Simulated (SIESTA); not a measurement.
## A series of single points on AlIr

System: AlIr (Pm-3m, 2 atoms in the cell).
Method: Kohn-Sham DFT of a periodic cell, LDA, PseudoDojo 0.4 standard, converted to PSML, no spin polarisation (SIESTA 5.4.2).

The 7 runs differ only in the geometry, by an even scaling of the cell at fixed fractional positions. The structure derives from a Materials Project entry.

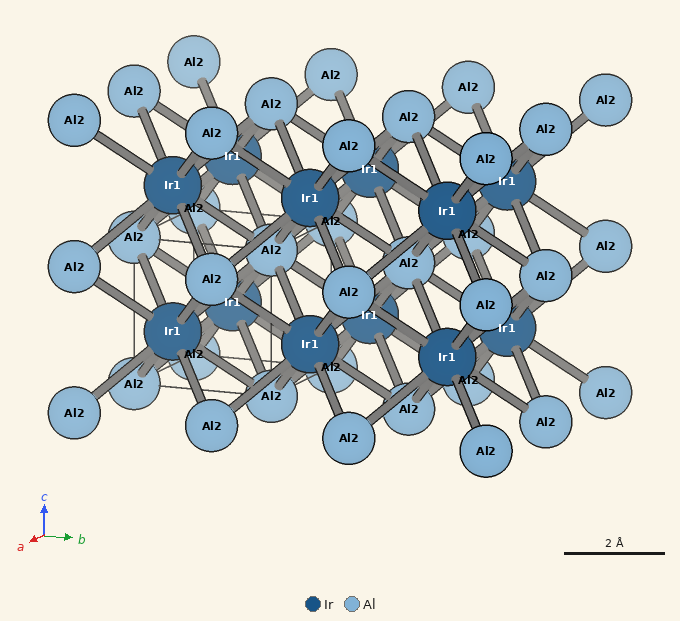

Figure 1. The structure of run 4 (ball-and-stick view of the cell of the calculation, repeated 2 × 3 × 2, seen slightly off an axis; atoms are numbered from 1 in the order of the input). An atom can appear more than once, as a periodic image.

### Input of run 4
```
SystemName                      AlIr
SystemLabel                     AlIr
NumberOfSpecies                 2
NumberOfAtoms                   2
%block ChemicalSpeciesLabel
  1  77 Ir
  2  13 Al
%endblock ChemicalSpeciesLabel

LatticeConstant                 1.0 Ang
%block LatticeVectors
     2.9945548500     0.0000000000     0.0000000000
     0.0000000000     2.9945548500     0.0000000000
     0.0000000000     0.0000000000     2.9945548500
%endblock LatticeVectors
AtomicCoordinatesFormat         Fractional
%block AtomicCoordinatesAndAtomicSpecies
     0.5000000000     0.5000000000     0.5000000000  1  Ir
     0.0000000000     0.0000000000     0.0000000000  2  Al
%endblock AtomicCoordinatesAndAtomicSpecies

%block kgrid.MonkhorstPack
    9   0   0  0.0
    0   9   0  0.0
    0   0   9  0.0
%endblock kgrid.MonkhorstPack
XC.Functional                   LDA
XC.Authors                      PW92
PAO.BasisSize                   DZP
PAO.EnergyShift                 0.003 Ry
Mesh.Cutoff                     800 Ry
OccupationFunction              FD
ElectronicTemperature           0.05 eV
MaxSCFIterations                120
SCF.MustConverge                false
SCF.Mixer.Method                Pulay
SCF.Mixer.Weight                0.25
SCF.Mixer.History               8
SCF.DM.Tolerance                5.0e-05
SCF.H.Tolerance                 1.0e-03 eV
WriteForces                     true
Charge.Mulliken                 end
%block PAO.Basis
  Ir 5
  n=5 0 2
    2.793 0.000
  n=6 0 2
    6.562 0.000
  n=5 1 2
    3.326 0.000
  n=6 1 1
    6.562
  n=5 2 2
    5.613 0.000
%endblock PAO.Basis
```

Command:
```bash
siesta < AlIr.fdf > AlIr.out 2>&1
```

Lattice vectors (Å) and fractional positions of run 4:
```
   2.994555    0.000000    0.000000
   0.000000    2.994555    0.000000
   0.000000    0.000000    2.994555
Ir  0.500000  0.500000  0.500000
Al  0.000000  0.000000  0.000000
```

Run 5 differs from it as follows:
```diff
-     2.9945548500     0.0000000000     0.0000000000
-     0.0000000000     2.9945548500     0.0000000000
-     0.0000000000     0.0000000000     2.9945548500
+     3.0143869170     0.0000000000     0.0000000000
+     0.0000000000     3.0143869170     0.0000000000
+     0.0000000000     0.0000000000     3.0143869170
```

### Results, with one run withheld

```csv
run,volume per atom (Å³),"free energy per atom, from the lowest run given (meV)",pressure (GPa)
1,12.621,13.90,10.30
2,12.890,2.01,4.04
3,13.158,0.00,−1.45
4,13.427,6.60,−6.33
5,13.695,?,?
6,13.964,42.19,−14.50
7,14.232,69.44,−17.89
```

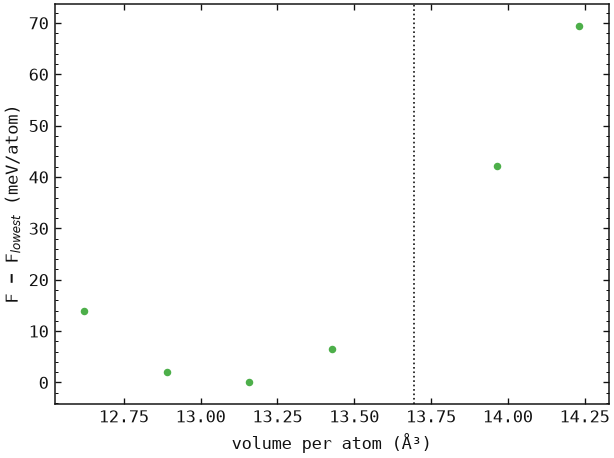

Figure 2. Free energy per atom of the runs given; the dotted line marks run 5.

Estimate the energy of run 5 from the others.

A cubic polynomial in V^(−2/3) (the Birch–Murnaghan form), fitted to the 6 runs given, misses them by at most 0.03 meV per atom. With x = V^(−2/3) − 0.17759 Å⁻², it reads F = 4.2655 − 3680.7 x + 7.2689e+05 x² + 1.5758e+06 x³ (meV per atom). At run 5 it gives 20.94 meV per atom, and the run itself gives 20.97. The slope of the fit gives a pressure −dF/dV of −10.69 GPa there, and the run prints −10.70 GPa. The fit has its minimum at 13.084 Å³ per atom, where V d²F/dV² gives 261 GPa: the bulk modulus at this level, since symmetry fixes the shape and the positions.

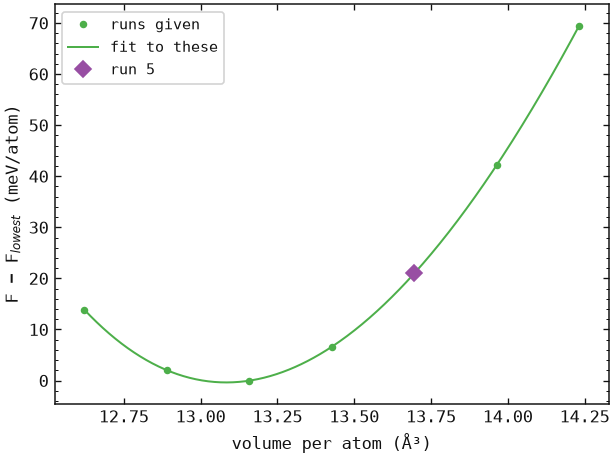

Figure 3. The fit and the withheld run.

### Some lines of the output (run 5)
```
[...]
outcell: Cell volume (Ang**3)        :     27.3903
stepf: Fermi-Dirac step function
siesta: Etot    =     -3187.741344
siesta: FreeEng =     -3187.743487
        iscf     Eharris(eV)        E_KS(eV)     FreeEng(eV)     dDmax    Ef(eV) dHmax(eV)
siesta: E_KS(eV) =            -3193.9782
siesta: E_KS - E_eggbox =     -3193.9782
siesta: Etot    =     -3193.978158
siesta: FreeEng =     -3193.982940
siesta:         Fermi =      -4.500236
siesta: Cell volume =         27.390313 Ang**3
    Orbital volume contribution        =           2.561620 eV
```

Notes: Points of doubt noted for this run: mulliken charges of long orbitals; valence orbitals made in semicore potential. Spin–orbit coupling is left out, which matters for Ir. With a small basis of atomic orbitals these values can differ much from converged plane-wave results.

Time and hardware: 7 timed runs behind this (LDA single point; inputs of 2 atoms) needed 1.8 to 2.2 min of wall time each (median 1.9 min), on one thread of Arm Neoverse V1. Launch command of the longest: `siesta AlIr.fdf > AlIr.out 2>&1`. The hosts were shared, so the times are rough.
